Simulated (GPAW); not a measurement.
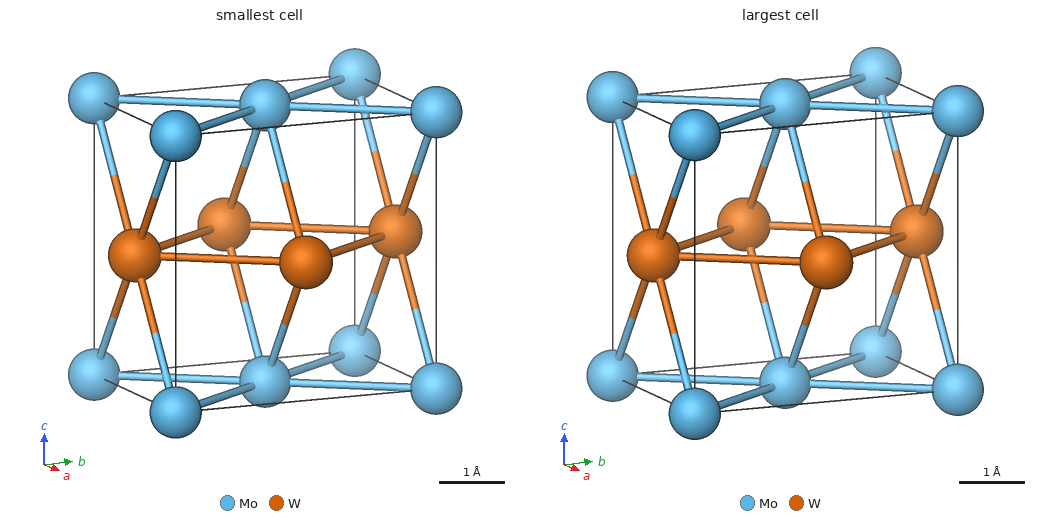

MoW, space group Cmmm (No. 65), relaxed (cell and atoms, zero pressure) with five choices of dispersion term on top of PBEsol; the smallest and the largest of the relaxed conventional cells are drawn to one scale (sticks follow a distance rule). The start was a structure listed in the Materials Project. It needn't be the stable form of this composition.

Alike in all runs: GPAW 26.7.0; functional PBEsol; potentials PAW data sets generated in the run's folder for this functional; cutoff 600 eV; k mesh 8 × 8 × 5 on the run's cell of 2 atoms; occupations fermi-dirac, width 0.05 eV; no spin polarisation; no spin-orbit coupling. All runs are metallic.

```tsv
level	volume (Å³/atom)	a (Å)	b (Å)	c (Å)
D3	15.14	3.115	4.430	4.390
D3(BJ)	15.12	3.118	4.425	4.384
none	15.50	3.142	4.466	4.420
D3(BJ)-ATM	15.20	3.123	4.434	4.391
D4	?	?	?	?
```

Q: Fill in the row of D4.

A: Volume 15.31 Å³/atom; a 3.131 Å; b 4.447 Å; c 4.400 Å. That is between D3(BJ)-ATM and none in volume.

Q: Order the levels by the relaxed volume, smallest first.

A: D3(BJ) (15.12 Å³/atom), D3 (15.14 Å³/atom), D3(BJ)-ATM (15.20 Å³/atom), D4 (15.31 Å³/atom), none (15.50 Å³/atom). Rows within a few tenths of a per cent can't be told apart.

Caveat: the grids may change between steps; pairwise dispersion terms can overbind metals strongly; spin-orbit coupling is left out, which matters for W, if less for volumes and forces than for levels.

Timing: 5 timed runs behind this (inputs of 2 atoms) took 58 to 63 s of wall time each (median 59 s), on one thread of AMD EPYC 9R45 (Zen 5). Of these: PBEsol+D3(BJ) cell relaxation, 58 s; PBEsol cell relaxation, 59 s; PBEsol+D4 cell relaxation, 60 s; PBEsol+D3 cell relaxation, 63 s. The times give a sense of scale, and aren't a controlled comparison. The hosts were shared with other jobs.
